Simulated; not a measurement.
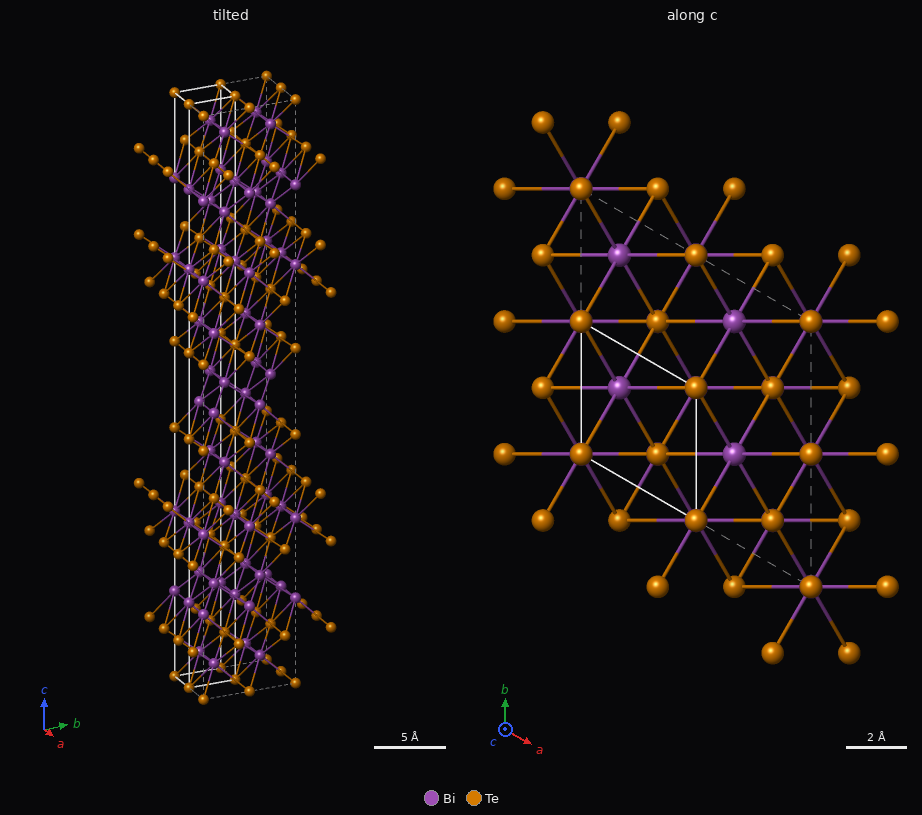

This ball-and-stick model is shown slightly off an axis and along the c axis. The solid frame is a single conventional unit cell within a 2×2×1 block. Some neighbours outside the box are added. Cell: a = 4.451 Å, b = 4.451 Å, c = 41.888 Å, α = 90.00°, β = 90.00°, γ = 120.00°.

- Its composition is Bi4Te3.
- The structure has R-3m (No. 166) symmetry and a rhombohedral (trigonal R) lattice.
- With Z = 3, the cell contains 12 Bi, 9 Te.
- Coordination numbers (contacts within bonding distance): Bi 6 and Te 6.

It goes back to a structure as deposited in the Crystallography Open Database. Earlier steps of the study may have refined or changed the cell and positions. It was run through an electronic-structure code as a DFT input.

The run behind this (7 atoms in its input) took 2.7 min (wall time) on one thread of Intel Xeon Platinum 8259CL (Skylake/Cascade Lake), with a peak memory of 1.6 GiB. The host was shared, and the program was a development build.
